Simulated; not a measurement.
# CaF2 (Fluorite): the cost of one run

Method: DFT LDA, all-electron LAPW, scalar-relativistic unless said.

### Step 1. Starting point

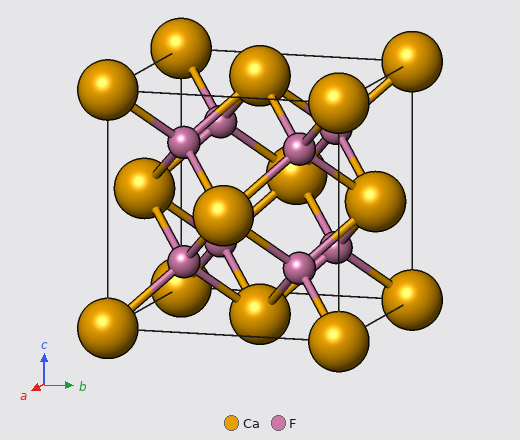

The starting structure, seen slightly off an axis (calcium amber, fluorine pink). Atoms on the faces are drawn again on the opposite ones. The cell drawn here is the conventional one.

As a file:

```xyz
3
Lattice="2.6631 2.6631 0.0000 -2.6631 2.6631 0.0000 0.0000 2.6631 2.6631" Properties=species:S:1:pos:R:3 pbc="T T T"
Ca    0.0000    0.0000    0.0000
F    -1.3315    3.9946    1.3315
F     1.3315    3.9946    1.3315
```

Cartesian axes are those of the input's lattice vectors. The structure goes back to a database entry.

### Step 2. Reference run, fine mesh, LAPW

Input file input.yaml:

```yaml
crystal:
  lattice:
    - [2.66308398235, 2.66308398235, 0.0]
    - [-2.66308398235, 2.66308398235, 0.0]
    - [0.0, 2.66308398235, 2.66308398235]
  atoms:
    - { symbol: Ca, position: [0.0, 0.0, 0.0] }
    - { symbol: F, position: [0.25, 0.75, 0.5] }
    - { symbol: F, position: [0.75, 0.25, 0.5] }
kpoints:
  mp_grid: { grid: [8, 8, 8] }
scf:
  occupations: { method: fixed }
hamiltonian:
  xc: lda
  pseudopotentials: { kind: all_electron, lapw: { basis_error: 0.001 } }
output:
  forces: true
  stress: true
  eigenvalues: true
  eigenstates:
    nscf_kmesh: { grid: [12, 12, 12] }
    de_dk: true
    e_range: [-9, 17.38069830528]
checkpoint:
  write: ck
  write_wavefunctions: false
```

The run is started by

```sh
dft run input.yaml --threads 1 --pin off --max-ram 3072MiB --backend cpu --events-out ev --progress --plain --runs-dir out
```

Q: Estimate wall time and peak memory on 1 thread of Intel Xeon Platinum 8488C (Sapphire Rapids), shared host.

About 11 s, with a peak of 0.34 GiB.
